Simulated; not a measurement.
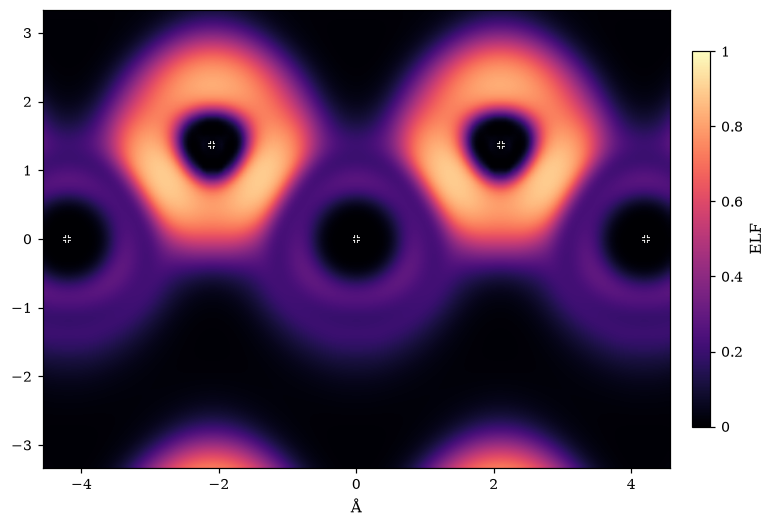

The ELF on a plane through atoms (crosses mark nuclei in the plane).

All numbers below come from an electronic-structure code, DFT, PBE, PAW with the program's default frozen-core files, scalar-relativistic.

Candidates:
A. InP, a = 4.21 Å, b = 4.21 Å, c = 5.96 Å, α = 90.00°, β = 90.00°, γ = 90.00°. Space group Imm2; changed on purpose from its base cell (atom 2 (P) moved by [0.0, 0.0, 0.12] Å, PAW files); not relaxed (largest force 0.9 eV/Å).
B. Tl, a = 4.33 Å, b = 4.33 Å, c = 4.33 Å, α = 90.00°, β = 90.00°, γ = 90.00°. Space group Fm-3m; computed pressure about 37 GPa in this cell; computed without spin polarisation.
C. Au, a = 4.01 Å, b = 4.01 Å, c = 4.01 Å, α = 90.00°, β = 90.00°, γ = 90.00°. Space group Fm-3m; computed pressure about 21 GPa in this cell; computed without spin polarisation.

> Which system is this?

Candidate A: InP on the (100) plane of the conventional cell, which holds In and P. In–P (2.51 Å): the ELF peaks at about 0.90 in the valence shell of P, 0.8 Å from its nucleus, and is about 0.55 at the midpoint.

Timing: 3 timed runs behind this needed 2.9 to 24 s of wall time each, on one thread of Arm Neoverse V2 or Intel Xeon Platinum 8259CL (Skylake/Cascade Lake), where recorded. Some hosts were shared, and the program was a development build.
